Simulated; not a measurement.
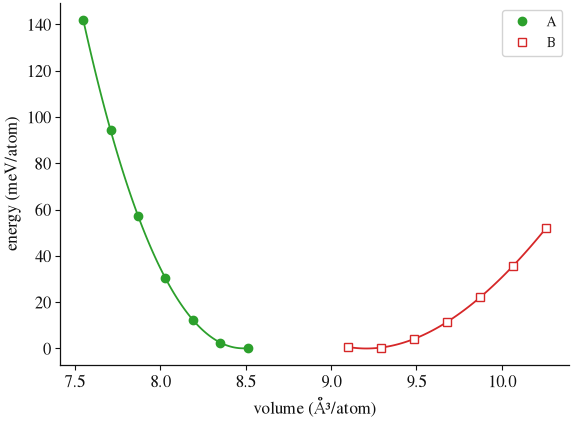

The figure compares two calculations of the energy against volume, each curve from its own zero. The first is for B₂W, space group P6/mmm (No. 191).

The cell holds 3 atoms.

Computed with an electronic-structure code: plane-wave DFT, no spin polarisation; energies at scaled volumes of the given cell, shape and fractions fixed, counted from the fit's minimum, third-order Birch-Murnaghan fit. Level: LDA.

k mesh 10×10×9; occupations Fermi–Dirac; smearing width 0.05 eV; potentials built-in PAW; wave cutoff 420 eV; density cutoff 1680 eV.

In the second, W is replaced by Mg on all its sites, which gives MgB₂ in the same structure. The second calculation uses k mesh 10×10×8.

**Which of A and B is the second calculation, and what did the change do?**

B. The equilibrium volume rises from 8.49 to 9.21 Å³/atom (+8.5 %) and the bulk modulus falls from 361 to 164 GPa (−55 %).

For B₂W, limits of the calculation: the fit and the printed pressures may not fully agree, or the minimum may lie near the end of the range; the atomic fractions, and in a volume scan the shape, are frozen while scaling, which makes layered, chain and framework solids too stiff.

For MgB₂, limits of the calculation: the atomic fractions, and in a volume scan the shape, are frozen while scaling, which makes layered, chain and framework solids too stiff.

V0 and the bulk modulus come from third-order Birch–Murnaghan fits.

Of two timed runs behind this (LDA equation of state; inputs of 3 atoms), the shorter needed 6.5 s of wall time and the longer 7.1 s, on 2 threads of Arm Neoverse V1 or Arm Neoverse V2. The hosts were shared with other jobs. The program was a development build.
